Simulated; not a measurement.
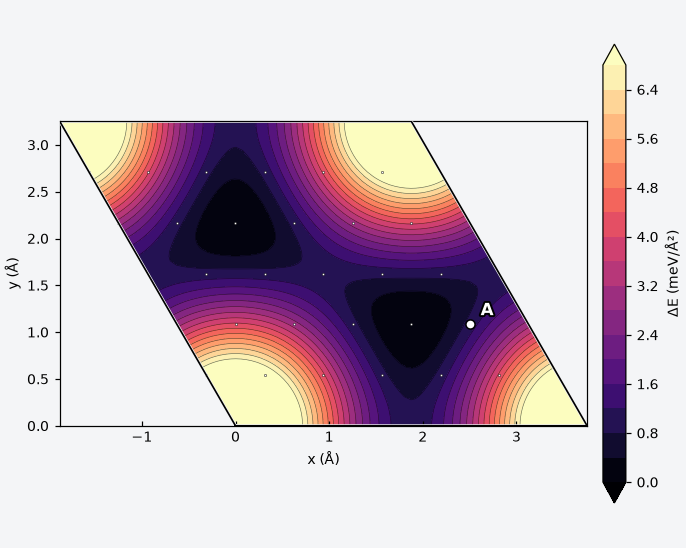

A bilayer of two ZrSe₂ sheets (1T type), the upper one turned by 180 degrees about the normal (6 atoms in the cell). 
- The upper layer of a bilayer is slid over the lower one; relaxed at each slide: nothing; the origin of the map has Se4 above Se3; the distance between the facing planes is held at 3.11 Å.
- Places are given modulo a cell vector. The map is drawn in real space over the plane of the slide.
- The grid has 6 × 6 points; 7 points were computed and 29 follow by symmetry.
- Energies: meV/Å², counted from the lowest grid point.
- At a held distance the lowest stacking need not be the one that binds best once the distance relaxes.
- All numbers below come from an electronic-structure code, DFT PBE+D3(BJ), scalar-relativistic, plane waves, PAW. Settings: cutoff 420 eV, k-mesh 9×9×1, gaussian smearing 0.05 eV, no spin polarisation.

The picture shows filled contours, dots at the grid points, the outline of one cell of the plane, one colour for all values above the top of the scale, the point A. Between grid points the surface is interpolated.

Which way does the force act at A, and how strong is it?

A, at (5/6, 2/6) of the cell vectors, is not a stationary point. The computed force is 0.041 eV/Å in the plane, pointing up and left in the picture (components −0.035 and 0.021 eV/Å, for the cell of 12.21 Å², or 3.3 meV/Å² for each Å).

PAW datasets: the set soft_1.

Timing: the run behind this (6 atoms in its input) took 5 min of wall time on one thread of Intel Xeon Platinum 8259CL (Skylake/Cascade Lake). The command was `dft run input.yaml --threads 1 --pin off --max-ram 3072MiB --backend cpu --events-out ev --progress --plain --runs-dir out`. The host was shared with other jobs. The program was a development build.
